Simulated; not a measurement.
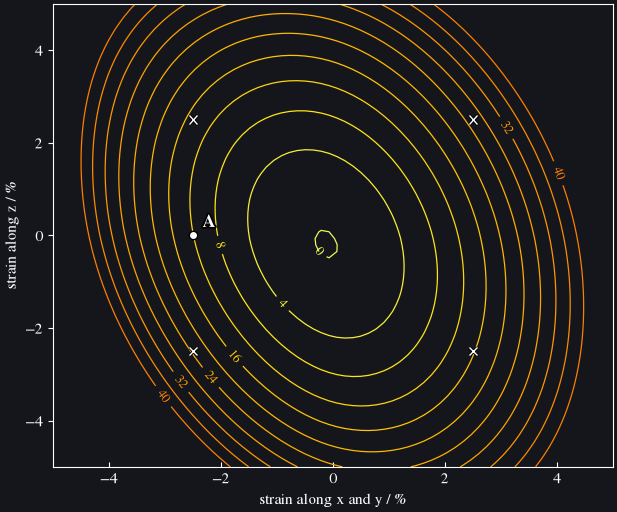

BaO (P6_3/mmc, No. 194; 4 atoms in the cell). 
- The cell is strained homogeneously, by one strain along x and y and another along z, with fractional coordinates fixed (x along [1 0 0], z along [0 0 1] of the conventional cell).
- First axis: strain along x and y. Second axis: strain along z.
- Grid: 5 × 5 points. At 4 points there is no value.
- Points are written as (first, second).
- Energies: meV/atom, counted from the lowest grid point.
- The reference cell is the one listed in the database, not relaxed at this level.
- Level of theory: DFT PBE, scalar-relativistic, plane waves, PAW. Settings: cutoff 420 eV, k-mesh 9×9×4 in the order of the run's cell vectors, gaussian smearing 0.05 eV, no spin polarisation.

Drawn: contour lines labelled in meV/atom (none above 40), crosses at grid points without a value, the point A. Between grid points the surface is interpolated.

Question: Is A at rest? If not, where is it pushed?

Answer: A, at (−2.5 %, 0.0 %), is not a stationary point. The computed force is 11 meV/atom for each 1 % towards larger values of strain along x and y and 1.7 meV/atom for each 1 % towards larger values of strain along z.
